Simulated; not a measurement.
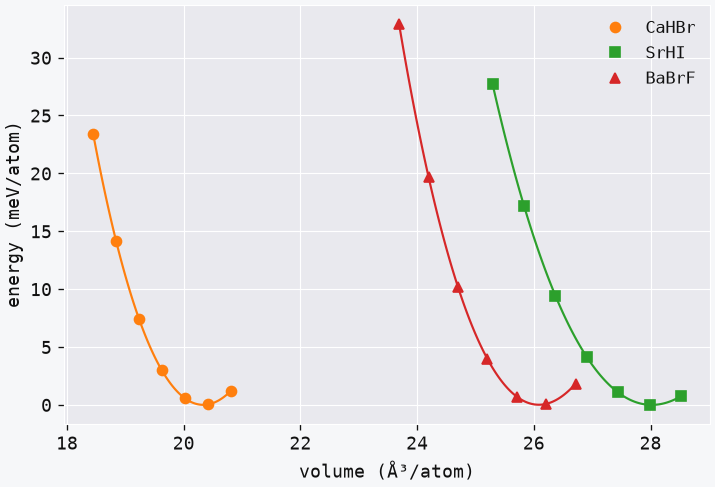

Figure. Energy against volume, with one curve for each compound, for BaBrF, CaHBr and SrHI (all in space group P4/nmm (No. 129)).

Settings that differ: CaHBr: k mesh 7×7×4; SrHI: k mesh 6×6×3; BaBrF: k mesh 5×5×3.

The fitted equilibrium volumes, smallest first, are CaHBr 20.334, BaBrF 26.085, SrHI 28.021 Å³/atom. The fitted bulk moduli, smallest first, are SrHI 27.9, CaHBr 36.4, BaBrF 40.0 GPa.

How it was computed, with an electronic-structure code: plane-wave DFT, no spin polarisation; energies at scaled volumes of the given cell, shape and fractions fixed, counted from the fit's minimum, third-order Birch-Murnaghan fit. Level: PBE.

- occupations: Fermi–Dirac
- smearing width: 0.05 eV
- potentials: built-in PAW
- wave cutoff: 420 eV
- density cutoff: 1680 eV

Caveats: the atomic fractions, and in a volume scan the shape, are frozen while scaling, which makes layered, chain and framework solids too stiff.

Run times: 3 timed runs behind this (PBE equation of state; inputs of 6 atoms) took 24 to 32 s of wall time each, on one thread of Intel Xeon at 2.3 GHz. The hosts were shared with other jobs. The program was a development build.
